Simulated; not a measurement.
```xyz
16
Lattice="6.3776 0.0000 0.0000 0.0000 5.4224 0.0000 0.0000 0.0000 5.0191" Properties=species:S:1:pos:R:3 pbc="T T T"
Li    4.7851    4.5071    4.9940
Li    4.7813    0.9153    2.4845
Li    1.5925    4.5071    4.9940
Li    1.5963    0.9153    2.4845
Mn    3.1888    1.7987    5.0030
Mn    0.0000    3.6237    2.4935
Si    0.0000    1.7400    4.9443
Si    3.1888    3.6823    2.4348
O     3.1888    3.7241    0.7875
O     0.0000    1.6983    3.2970
O     3.1888    2.0968    2.9131
O     0.0000    3.3255    0.4035
O     5.0300    0.9755    0.4914
O     4.5364    4.4469    3.0009
O     1.3476    0.9755    0.4914
O     1.8412    4.4469    3.0009
```

Space group Pmn2₁; not relaxed (largest force 1.0 eV/Å); computed pressure about −9 GPa in this cell; computed without spin polarisation.

Theory: DFT, PAW plane waves, r2SCAN.

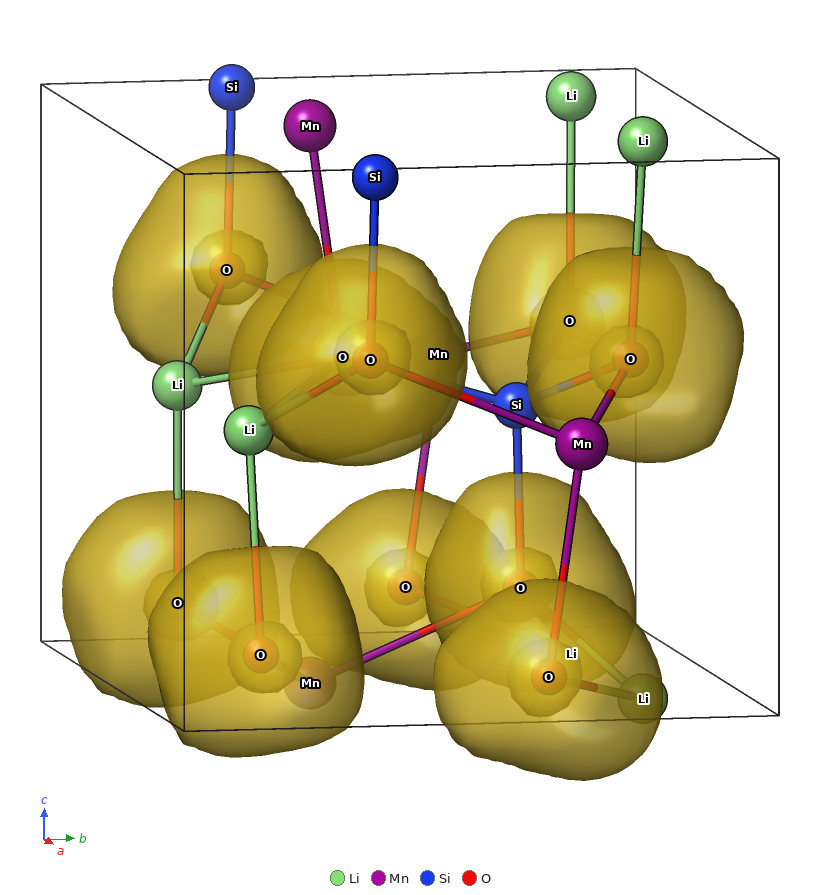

Li$_{2}$MnSiO$_{4}$. Isosurface of the ELF at 0.65 (yellow), seen slightly off an axis. Core shells are left out. Sticks mark near contacts.

What do the ELF domains correspond to?

Answer. The ELF exceeds this value in eight regions on O in which the atom's valence shell and bonds are merged, counted in one cell of 16 atoms. Any copies at cell faces, edges or corners count once. Profiles from the grid: Si–O (1.65 Å): the ELF peaks at about 0.85 between the atoms. Li–O (1.95 Å): the ELF peaks at about 0.85 in the valence shell of O, 0.6 Å from its nucleus, and is about 0.60 at the midpoint.

Time and hardware: the run behind this (16 atoms in its input) took 72 s on one thread (processor not recorded). The program was a development build.
